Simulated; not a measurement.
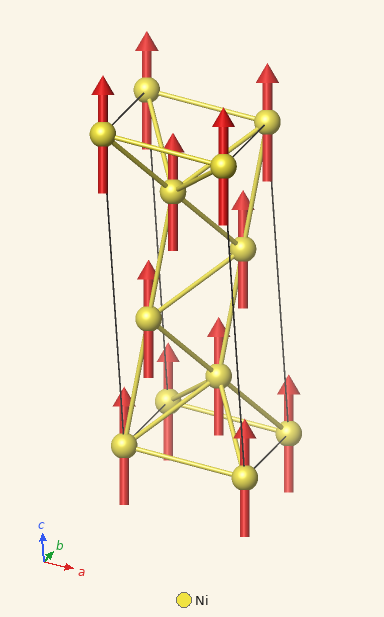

This ball-and-stick model is shown slightly off an axis. The lines enclose the cell (the run's own, in a reduced setting); boundary atoms appear with their images. Arrows are the site magnetic moments above 0.25 μB; longer means larger, and red and blue are up and down (without spin-orbit coupling the axis itself is arbitrary).

This is the state reached for Ni. Setup: unnamed code, DFT PBE, scalar-relativistic, plane waves, PAW; E_cut = 420 eV, k-points about 0.23 Å⁻¹ apart, Gaussian smearing of 0.1 eV, collinear spins.

What do the arrows say about the order?

Ferromagnetic (within this cell). Site moments: 5 Ni +0.7 μB. The net spin moment of the whole cell is 3.3 μB.

The cell started as a structure as deposited in the Crystallography Open Database. The cell was then strained or its atoms displaced on purpose. It was run through an electronic-structure code as a DFT input.

At this level of theory the run's own cell isn't at rest (stretched, at -8 GPa), so its distances can differ from those at equilibrium, the more so the softer the solid, and its magnetic state may change on relaxation.

Cost: the PBE single point behind this (5 atoms in its input) took 19 s of wall time on 8 threads of Intel Xeon 6975P-C (Granite Rapids), with a peak memory of 2 GiB. The command was `dft run input.yaml --threads 8 --pin off --max-ram 20480MiB --backend cpu --events-out ev --progress --plain --runs-dir out`. The host was shared with other jobs. The program was a development build.
